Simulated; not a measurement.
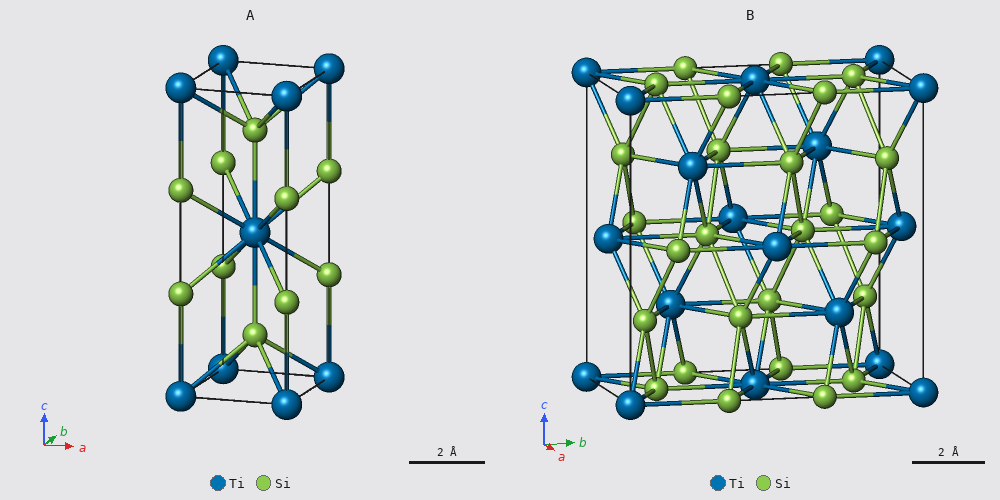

Two structures of TiSi2, each relaxed (cell and atoms) at zero pressure; conventional cells in solid outline, small ones repeated, each panel with its own scale. Alike in all runs: unnamed code; functional BLYP; potentials built-in PAW; cutoff 420 eV; occupations fermi-dirac, width 0.05 eV; no spin polarisation; no spin-orbit coupling.

Give the type and space group of each panel.

A: 6 atoms a cell on a body-centred orthorhombic lattice, Immm; B: 24 atoms a cell on a face-centred orthorhombic lattice, Fddd.

Rank them by energy, lowest first.

B, then A (+181 meV/atom), static energies at zero smearing.

Collect the results in a table.

| panel | space group | E − E(lowest) (meV/atom) | volume (Å³/atom) |
| --- | --- | --- | --- |
| B | Fddd | 0 | 15.0 |
| A | Immm | 181 | 15.0 |

The starts are database entries or structure types tried for this composition, and the most stable form need not be among them.

Caveat: the plane-wave basis is chosen anew once the cell has moved, so the energies of steps on either side of that aren't comparable.

Timing: of two timed runs behind this (BLYP cell relaxation; inputs of 3 to 6 atoms), the shorter needed 57 s of wall time and the longer 94 s, on 1 to 2 threads of Intel Xeon at 2.3 GHz or Intel Xeon at 2.5 GHz (Skylake/Cascade Lake). The hosts were shared with other jobs. The program was a development build.
